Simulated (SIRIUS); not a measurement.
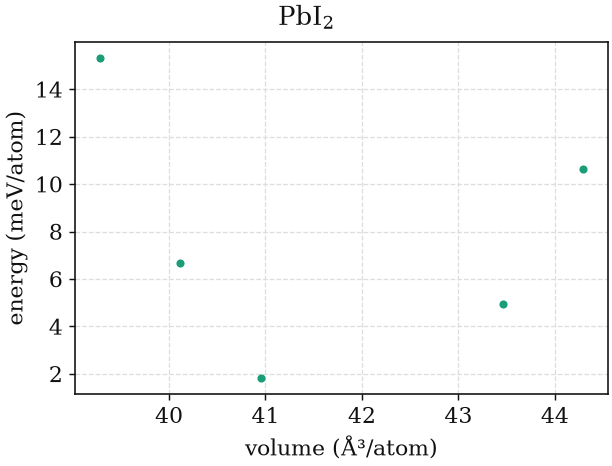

The figure shows the energy against volume for PbI₂, space group P-3m1 (No. 164).

Cell as given: a = 4.555 Å, b = 4.555 Å, c = 6.977 Å, α = 90.00°, β = 90.00°, γ = 120.00°; 3 atoms.

How it was computed, with SIRIUS 7.12.0: all-electron LAPW DFT, no spin polarisation; energies at scaled volumes of the given cell, shape and fractions fixed, counted from the fit's minimum, third-order Birch-Murnaghan fit. Level: PBEsol.

k mesh 7×7×4; occupations Fermi–Dirac; smearing width 0.05 eV; potentials all electron FP LAPW; program settings basis apw+lo standard, gk cutoff 3.4 1/bohr, pw cutoff 20 1/bohr.

The points at volume 41.79 Å³/atom and 42.62 Å³/atom are left out of the plot. What values does the calculation give there?

```csv
volume (Å³/atom),energy (meV/atom)
41.79,-0.09
42.62,1.10
```

Keep in mind: spin-orbit coupling left out, heavy elements; the atomic fractions, and in a volume scan the shape, are frozen while scaling, which makes layered, chain and framework solids too stiff.

A run of the PBEsol equation of state behind this (3 atoms in its input) took 47 min of wall time on one thread of Arm Neoverse N1. The host was shared with other jobs.
